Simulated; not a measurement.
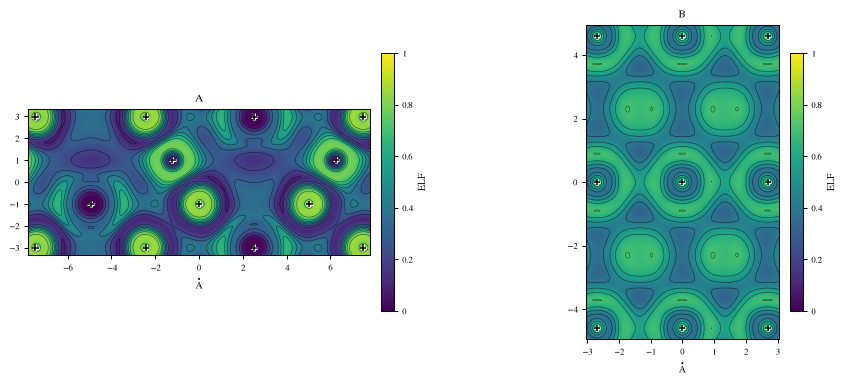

The ELF of 2 systems, each on a plane through atoms (crosses mark nuclei in the plane).

Method: DFT PBE, scalar-relativistic, plane waves, PAW.

System 1: Si, the (010) plane of the conventional cell. Space group P6₃/mmc; a structure from a database of computed crystals, not necessarily the ambient phase.

System 2: Hf$_{2}$SnC, the (110) plane of the conventional cell. Space group P6₃/mmc; a structure from a database of computed crystals, not necessarily the ambient phase; changed on purpose from its base cell (volume × 1.10, shape and atoms relaxed); computed pressure about −10 GPa in this cell.

```cif
data_structure
_symmetry_space_group_name_H-M 'P 1'
_symmetry_Int_Tables_number 1
_cell_length_a 3.4540
_cell_length_b 3.4540
_cell_length_c 14.9478
_cell_angle_alpha 90.000
_cell_angle_beta 90.000
_cell_angle_gamma 120.000
_cell_volume 154.44
loop_
_atom_site_label
_atom_site_type_symbol
_atom_site_fract_x
_atom_site_fract_y
_atom_site_fract_z
_atom_site_occupancy
Hf1 Hf 0.33333 0.66667 0.08140 1
Hf2 Hf 0.66667 0.33333 0.58140 1
Hf3 Hf 0.66667 0.33333 0.91860 1
Hf4 Hf 0.33333 0.66667 0.41860 1
Sn1 Sn 0.33333 0.66667 0.75000 1
Sn2 Sn 0.66667 0.33333 0.25000 1
C1 C 0.00000 0.00000 0.00000 1
C2 C 0.00000 0.00000 0.50000 1
```

Q: Which map belongs to which system?

A: Panel A is system 2, Hf$_{2}$SnC: the plane holds Hf, Sn and C. Hf–C (2.34 Å): the ELF peaks at about 0.80 in the valence shell of C, 0.7 Å from its nucleus, and is about 0.20 at the midpoint: no localised pair shows between them. Panel B is system 1, Si: the plane holds Si. Si–Si (2.69 Å): the ELF peaks at about 0.70 between the atoms.

Wall-clock times: PBE cell relaxation (2 atoms), 21 s on one thread; PBE fixed-volume relaxation (8 atoms), 2.9 min on 2 threads. They ran on Intel Xeon at 2.7 GHz. Launch command of the longer: `dft run input.yaml --threads 2 --pin off --max-ram 5120MiB --backend cpu --events-out ev --progress --plain --runs-dir out`. The times give a sense of scale, and aren't a controlled comparison. The hosts were shared, and the program was a development build.
